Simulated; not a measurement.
Single-point calculation, with input and output: In27As26C (part 2 of 2)

The same run, continued: In27As26C (defect cell, 54 atoms in the cell); DFT PBE, scalar-relativistic, plane waves, PAW, spin-polarised; cutoff 420 eV, 1×1×1 k-mesh, Gaussian smearing of 0.05 eV, collinear spins. The structure derives from an entry of the Crystallography Open Database.

**What the program printed, continued**
```
--- Forces (eV/Å), atoms counted from 1 ---
  atom   1  In     0.02275067     0.01412842     0.01472475
  atom   2  In    -0.01684850    -0.01778565     0.01821995
  atom   3  In     0.00642147     0.00524903    -0.01359672
  atom   4  In    -0.01164469     0.01599198    -0.01331830
  atom   5  In    -0.02175761    -0.00785751    -0.00936930
  atom   6  In     0.01532402     0.02514892    -0.00949764
  atom   7  In     0.00615789    -0.01280728     0.00473116
  atom   8  In     0.01362120    -0.00827045     0.02738814
  atom   9  In     0.01817770     0.00166358     0.00041514
  atom  10  In     0.02208101    -0.01357510    -0.01247891
  atom  11  In    -0.00627154    -0.02390818    -0.01107649
  atom  12  In     0.02879219     0.01558569    -0.01231213
  atom  13  In    -0.00739854    -0.01070068    -0.02107311
  atom  14  In     0.00106600     0.00070042     0.00048022
  atom  15  In     0.01281124     0.01038202    -0.02416332
  atom  16  In     0.02828884    -0.01085392     0.01421261
  atom  17  In     0.01157859    -0.02678591     0.00967310
  atom  18  In     0.00374020    -0.00346592    -0.00221308
  atom  19  In    -0.01784366     0.00358923     0.00340391
  atom  20  In    -0.00664598     0.01465015     0.02627892
  atom  21  In     0.00388728     0.01565633    -0.00066129
  atom  22  In    -0.00733630     0.02362720     0.01488660
  atom  23  In    -0.02327904     0.01009354     0.00958921
  atom  24  In    -0.00166299     0.00120598    -0.00092596
  atom  25  In     0.00358369    -0.00004834     0.01280802
  atom  26  In    -0.00157077    -0.00226622     0.00256635
  atom  27  In     0.00456711     0.00352569     0.00458962
  atom  28  C     -0.00374186     0.00200504    -0.00626325
  atom  29  As    -0.03172765    -0.03227835    -0.01067202
  atom  30  As     0.02757253     0.02916999    -0.01310166
  atom  31  As    -0.03505265    -0.01592302    -0.03414345
  atom  32  As    -0.02542424     0.01877965     0.02190816
  atom  33  As     0.00742074     0.03195167    -0.03277862
  atom  34  As     0.02173956    -0.00983579     0.02494729
  atom  35  As     0.00464703    -0.02857757     0.02821244
  atom  36  As    -0.00863603     0.00560064     0.00616710
  atom  37  As    -0.01637595    -0.03621428    -0.03511335
  atom  38  As     0.01701237    -0.02934378     0.02542633
  atom  39  As     0.02899014     0.00963303    -0.03154841
  atom  40  As     0.01807372     0.02223449    -0.02674409
  atom  41  As    -0.02273720    -0.02204810    -0.02061276
  atom  42  As    -0.00072823     0.00098074     0.00081362
  atom  43  As     0.02287750    -0.02682144     0.00756331
  atom  44  As    -0.00076571     0.00019892     0.00025772
  atom  45  As    -0.00084713    -0.00021472    -0.00105028
  atom  46  As    -0.01790006     0.03185570     0.03323493
  atom  47  As    -0.03013382     0.00853006     0.03032036
  atom  48  As     0.00463006    -0.00815594     0.00606598
  atom  49  As    -0.03173783     0.02995997     0.01219806
  atom  50  As    -0.00201269     0.00066118    -0.00070860
  atom  51  As    -0.00121324    -0.00161292    -0.00158052
  atom  52  As     0.00497235     0.00516773    -0.00722625
  atom  53  As    -0.00140486    -0.00100127    -0.00171224
  atom  54  As    -0.00808485    -0.00757492    -0.00714170
  max |Σ_I F_I| component: 1.49e-6 eV/Å
--- Band table (eV) ---
  k-point 0 ↑: bands = ["-27.0499", "-27.0497", "-27.0496", "-27.0495", "-27.0494", "-27.0493", "-27.0492", "-27.0491", "-27.0491", "-27.0489", ... 183 levels left out ..., "-6.5396", "-6.5396", "-6.5395", "-6.5381", "-6.5379", "-6.5378", "-6.5342", "-6.5341", "-6.5325", "-6.5263", "-6.5255", "-6.5254", "-6.5254", "-6.5191", "-6.5191", "-6.5133", "-6.5133", "-6.5132", "-6.5116", "-6.5116", "-6.5115", "-6.5088", "-6.5088", "-6.5019", "-6.5019", "-6.4958", "-6.4957", "-6.4957", "-6.4956",
      "-6.4892", "-6.4862", "-6.4862", "-6.4861", "-6.4843", "-6.4843", "-6.4842", "-6.4798", "-6.4798", "-6.4760", "-6.4760", "-6.4759", "-6.4758", "-6.4758", "-6.4757", "-6.4702", "-6.4701", "-6.4700", "-6.4698", "-6.4698", "-6.4661", "-6.4661", "-6.4661", "-6.4605", "-6.4466", "-6.4462", "-6.4460", "-6.4415", "-6.4415", "-6.4007", "-6.4005", "-6.4004", "-6.3800", "-6.3797", "-6.3796", "-6.3076", "-6.3076", "-6.2899", "-6.2899", "-6.2899",
      "-6.2695", "-6.2691", "-6.2690", "-3.9526", "-3.0320", "-3.0029", "-3.0025", "-3.0023", "-2.9494", "-2.9492", "-2.9491", "-2.8883", "-2.6577", "-2.6574", "-2.6573", "-2.6213", "-2.6212", "-2.5807", "-2.1130", "-2.1125", "-2.1124", "-2.0797", "-2.0796", "-2.0792", "-2.0613", "-2.0611", "-2.0333", "-2.0330", "-2.0326", "-1.6091", "2.2511", "2.2520", "2.2524", "2.2608", "2.2615", "2.2822", "2.2862", "2.2872", "2.2881", "2.3757",
      "2.3759", "2.3765", "3.0937", "3.0993", "3.1000", "3.1017", "3.1088", "3.1089", "3.1200", "3.1249", "3.1256", "3.1270", "3.2209", "3.2213", "3.2214", "3.3427", "4.5096", "4.5099", "4.5101", "4.5148", "4.5222", "4.5227", "4.5228", "4.5285", "4.5291", "4.5293", "4.5303", "4.5305", "5.9340", "5.9341", "5.9343", "5.9687", "5.9689", "5.9693", "5.9705", "5.9712", "5.9717", "6.0070", "6.0076", "6.0081",
      "6.1439", "6.1443", "6.1450", "6.1914", "6.1919", "6.2079", "6.2081", "6.2086", "6.2870", "6.3177", "6.3178", "6.3181", "7.0327", "7.0333", "7.0344", "7.0699", "7.0717", "7.0728", "7.0948", "7.0948", "7.1121", "7.1132", "7.1143", "7.1544", "7.1549", "7.1557", "7.2023", "7.2024", "7.6001", "7.8827", "7.8835", "7.8849", "8.7687", "8.9389", "8.9401", "8.9405", "9.0057", "9.0221", "9.0234", "9.0244",
      "9.5986", "9.5996", "9.6846", "9.6853", "9.6862", "9.7976", "10.0097", "10.0106", "10.1322", "10.1333", "10.1344"]
  k-point 0 ↓: bands = ["-27.0497", "-27.0495", "-27.0494", "-27.0493", "-27.0492", "-27.0491", "-27.0490", "-27.0489", "-27.0489", "-27.0487", ... 183 levels left out ..., "-6.5395", "-6.5395", "-6.5394", "-6.5381", "-6.5378", "-6.5377", "-6.5341", "-6.5340", "-6.5324", "-6.5263", "-6.5254", "-6.5254", "-6.5254", "-6.5191", "-6.5191", "-6.5133", "-6.5133", "-6.5132", "-6.5116", "-6.5116", "-6.5115", "-6.5088", "-6.5088", "-6.5019", "-6.5019", "-6.4958", "-6.4957", "-6.4956", "-6.4956",
      "-6.4892", "-6.4862", "-6.4862", "-6.4861", "-6.4843", "-6.4842", "-6.4842", "-6.4798", "-6.4798", "-6.4760", "-6.4760", "-6.4759", "-6.4758", "-6.4758", "-6.4756", "-6.4702", "-6.4700", "-6.4700", "-6.4698", "-6.4698", "-6.4661", "-6.4661", "-6.4661", "-6.4605", "-6.4465", "-6.4461", "-6.4459", "-6.4414", "-6.4414", "-6.4006", "-6.4004", "-6.4003", "-6.3799", "-6.3797", "-6.3796", "-6.3076", "-6.3076", "-6.2899", "-6.2899", "-6.2898",
      "-6.2694", "-6.2691", "-6.2690", "-3.9515", "-3.0309", "-3.0018", "-3.0014", "-3.0012", "-2.9483", "-2.9481", "-2.9480", "-2.8872", "-2.6565", "-2.6562", "-2.6562", "-2.6202", "-2.6201", "-2.5796", "-2.1117", "-2.1113", "-2.1112", "-2.0786", "-2.0785", "-2.0780", "-2.0601", "-2.0599", "-2.0321", "-2.0317", "-2.0313", "-1.6076", "2.2516", "2.2526", "2.2529", "2.2613", "2.2620", "2.2828", "2.2867", "2.2878", "2.2886", "2.3763",
      "2.3765", "2.3770", "3.0944", "3.1000", "3.1007", "3.1024", "3.1095", "3.1096", "3.1206", "3.1256", "3.1263", "3.1277", "3.2216", "3.2220", "3.2221", "3.3435", "4.5105", "4.5108", "4.5109", "4.5156", "4.5230", "4.5235", "4.5236", "4.5293", "4.5299", "4.5301", "4.5311", "4.5313", "5.9351", "5.9352", "5.9353", "5.9697", "5.9699", "5.9703", "5.9715", "5.9723", "5.9728", "6.0080", "6.0086", "6.0091",
      "6.1450", "6.1453", "6.1460", "6.1924", "6.1929", "6.2090", "6.2093", "6.2097", "6.2881", "6.3187", "6.3189", "6.3192", "7.0339", "7.0345", "7.0356", "7.0710", "7.0728", "7.0739", "7.0960", "7.0960", "7.1133", "7.1144", "7.1155", "7.1556", "7.1561", "7.1569", "7.2036", "7.2036", "7.6005", "7.8841", "7.8848", "7.8863", "8.7692", "8.9393", "8.9405", "8.9409", "9.0061", "9.0225", "9.0238", "9.0248",
      "9.5988", "9.5999", "9.6849", "9.6855", "9.6865", "9.7978", "10.0101", "10.0110", "10.1326", "10.1338", "10.1348"]
--- Löwdin populations: 54 sites ---
  site symbol       q [e]    m [muB]
     0     In     12.5482    -0.0001
     1     In     12.5482    -0.0001
     2     In     12.6679    -0.0000
     3     In     12.5481    -0.0001
     4     In     12.6733    -0.0000
     5     In     12.6733    -0.0000
     6     In     12.6680    -0.0000
     7     In     12.6733    -0.0000
     8     In     12.6681    -0.0000
     9     In     12.5482    -0.0001
    10     In     12.6732    -0.0000
    11     In     12.6733    -0.0000
    12     In     12.6733    -0.0000
    13     In     12.6598    -0.0000
    14     In     12.6734    -0.0000
    15     In     12.6734    -0.0000
    16     In     12.6734    -0.0000
    17     In     12.6677    -0.0000
    18     In     12.6679    -0.0000
    19     In     12.6732    -0.0000
    20     In     12.6680    -0.0000
    21     In     12.6733    -0.0000
    22     In     12.6734    -0.0000
    23     In     12.6678    -0.0000
    24     In     12.6680    -0.0000
    25     In     12.6678    -0.0000
    26     In     12.6677    -0.0000
    27      C      4.8815     0.0018
    28     As     15.2932     0.0017
    29     As     15.2932     0.0017
    30     As     15.2932     0.0017
    31     As     15.2871     0.0018
    32     As     15.2931     0.0017
    33     As     15.2931     0.0017
    34     As     15.2931     0.0017
    35     As     15.2857     0.0016
    36     As     15.2933     0.0017
    37     As     15.2871     0.0018
    38     As     15.2932     0.0017
    39     As     15.2871     0.0018
    40     As     15.2870     0.0018
    41     As     15.2890     0.0016
    42     As     15.2931     0.0017
    43     As     15.2890     0.0016
    44     As     15.2889     0.0016
    45     As     15.2932     0.0017
    46     As     15.2931     0.0017
    47     As     15.2858     0.0016
    48     As     15.2931     0.0017
    49     As     15.2890     0.0016
    50     As     15.2890     0.0016
    51     As     15.2857     0.0016
    52     As     15.2889     0.0016
    53     As     15.2857     0.0016
  spilling = 0.001295 (of n_electrons = 745.000000)
--- Band densities, each state counted as filled ---
  window                                       electrons  max residual (eV)  cut levels
  e_range: [-0.25, 0.25]             3.000000 + 3.000000             2.3e-6           0
  e_range: [-1.2, 0]               20.000000 + 19.000000             2.3e-6           0
  e_range: [0, 1.2]                  8.000000 + 9.000000             1.9e-6           0
  e_range: [-0.03, 0.03]             3.000000 + 3.000000             2.3e-6           0
  e_range: [-0.31, -0.25]            1.000000 + 1.000000             2.3e-6           0
  e_range: [-0.88, -0.65]          16.000000 + 16.000000             2.3e-6           0
  e_range: [0.85, 1.17]              8.000000 + 8.000000             1.7e-6           0
```

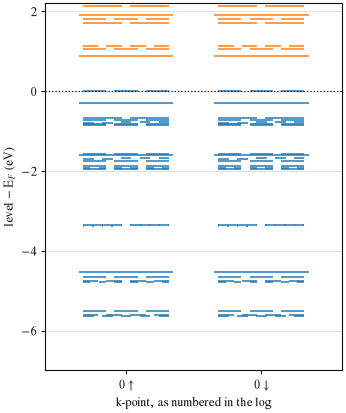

**Figure 1.** Kohn–Sham levels near the Fermi level (dotted) at the few k-points that the log prints; levels within 0.02 eV of each other stand side by side. The system is metallic on the full mesh.

**Key numbers**

```json
{"quantity": "outcome", "value": "converged"}
{"quantity": "electrons treated", "value": "745"}
{"quantity": "free energy", "value": "−277649.2402 eV"}
{"quantity": "Fermi energy", "value": "7.884 eV"}
{"quantity": "gap on the k-point mesh", "value": "none (metallic)"}
{"quantity": "net moment of the cell", "value": "0.05 μB"}
{"quantity": "integrated absolute moment", "value": "0.05 μB"}
{"quantity": "largest force (length of the vector)", "value": "0.053 eV/Å"}
{"quantity": "wall time", "value": "40 s (CPU time 4.4 min)"}
{"quantity": "peak memory", "value": "5.4 GiB"}
```

**Notes**

Warnings of the run: no lower state was ruled out. The k-point mesh may be coarse for a cell of this size, so the results may not be converged.

Hardware used: 8 threads of Intel Xeon Platinum 8259CL (Skylake/Cascade Lake). The host was shared, and the program was a development build.
